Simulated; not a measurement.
## Electronic structure of HCl in real space

The calculation's input:

```
crystal:
  lattice:
    - [-2.1544872622, 2.9135582356, 2.1135934149]
    - [2.1544872622, -2.9135582356, 2.1135934149]
    - [2.1544872622, 2.9135582356, -2.1135934149]
  atoms:
    - { symbol: H, position: [0.686524, 0.686524, 0.0] }
    - { symbol: Cl, position: [0.981476, 0.981476, 0.0] }
basis:
  ecutwfc: 420
kpoints:
  mp_grid: { grid: [8, 8, 8] }
hamiltonian:
  xc: pbesol
scf:
  occupations: { method: gaussian, width: 0.05 }
output:
  forces: true
  stress: true
  eigenvalues: true
  write_density: true
  write_potential: true
  elf: true
  volumetric_format: npy
```

Run with:

```sh
dft run input.yaml --threads 1 --pin off --max-ram 1228MiB --backend cpu --events-out ev --progress --plain --runs-dir out
```

Below, planes, directions and counts refer to the conventional cell (a = 4.31 Å, b = 5.83 Å, c = 4.23 Å, α = 90.00°, β = 90.00°, γ = 90.00°).

Space group Imm2; a cell that goes back to a database of computed crystals (as listed there, or changed since), not necessarily the ambient phase; not relaxed (largest force 1.5 eV/Å).

Method: DFT PBEsol, scalar-relativistic, plane waves, PAW.

Core electrons are frozen (PAW), and the valence fields are smoothed inside the atomic spheres.

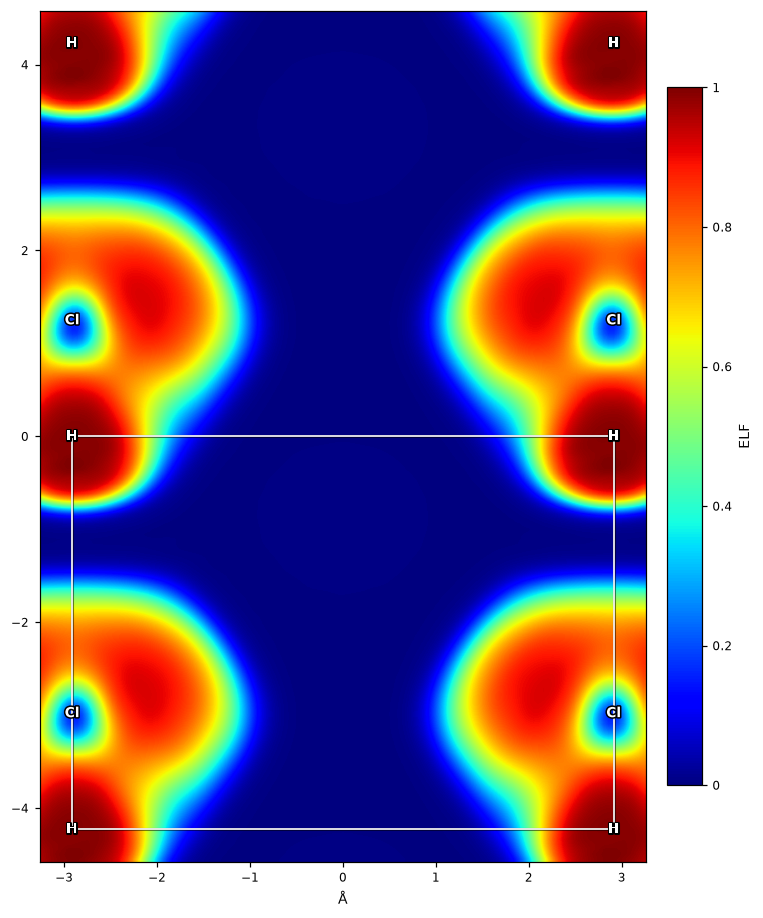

Figure 1. Electron localisation function on the (100) plane of the conventional cell.

### What do the fields say about this system?

- Atoms in the plane: H and Cl.
- Cl–H (1.25 Å): the ELF climbs to about 1 towards the hydrogen, as it does in any bond to H; an ordinary covalent bond to hydrogen.
- The ELF also peaks beside Cl, away from the bonds: lone-pair regions.

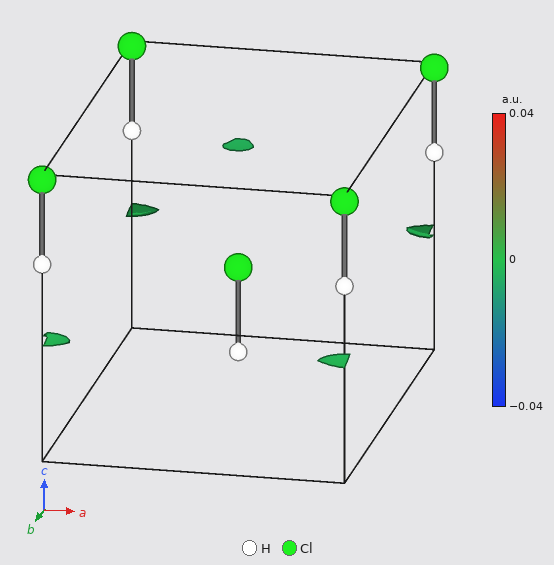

Figure 2. Non-covalent interaction (NCI) plot: the surface where the reduced density gradient is 0.6, for densities under 0.05 a.u., coloured by sign(λ₂)ρ; seen at an oblique angle.

### Which non-covalent interactions does the plot reveal?

Between H on one side and Cl on the other: a weak contact (green) (×2).

### Does the calculation give a band gap?

It is gapped, with a Kohn–Sham gap of 5.3 eV at the computed k-points (the band edges may lie off the mesh, which would make the gap smaller).

Timing: the PBEsol single point behind this (2 atoms in its input) needed 8.6 s of wall time on one thread of Arm Neoverse N1. The host was shared with other jobs. The program was a development build.
